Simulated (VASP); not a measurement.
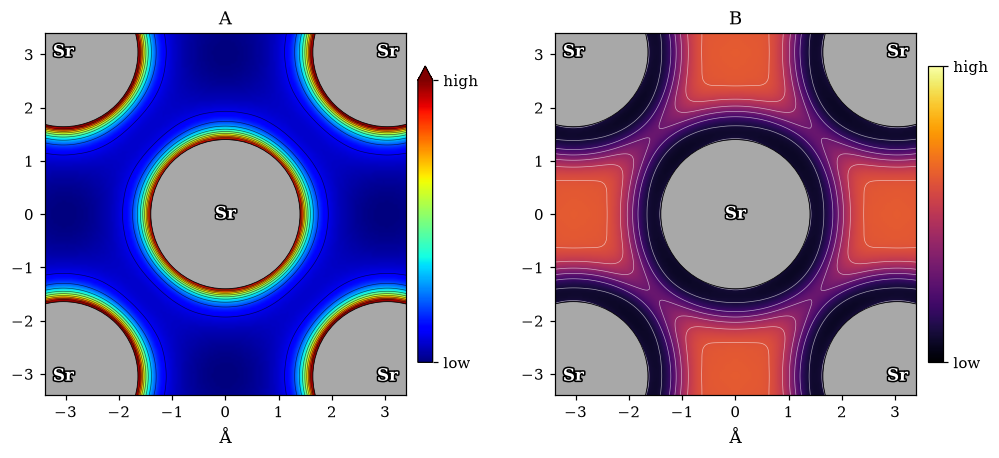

Sr: 2 fields on the (100) plane of the conventional cell, with unlabelled colour scales. Grey discs cover the atomic cores.

Space group Fm-3m.

Computed with Kohn-Sham DFT of a periodic cell, PBE, VASP PAW PBE potentials, recommended in VASP 6.6.1.

**Match the panels to the quantities (electron localisation function and valence pseudo-density).**

Panel A: valence pseudo-density. Panel B: electron localisation function. From the grid: Sr–Sr (4.30 Å): the density is about 0.04 e/Å³ at the midpoint; the ELF is about 0.30 at the midpoint: no shared electron pair shows on this line.

Run time: the PBE single point behind this took 8.6 s on one MPI rank of Intel Xeon 6975P-C (Granite Rapids). The command was `mpirun -np 1 vasp_std > vasp.out`. The host was shared with other jobs, which can slow a run.
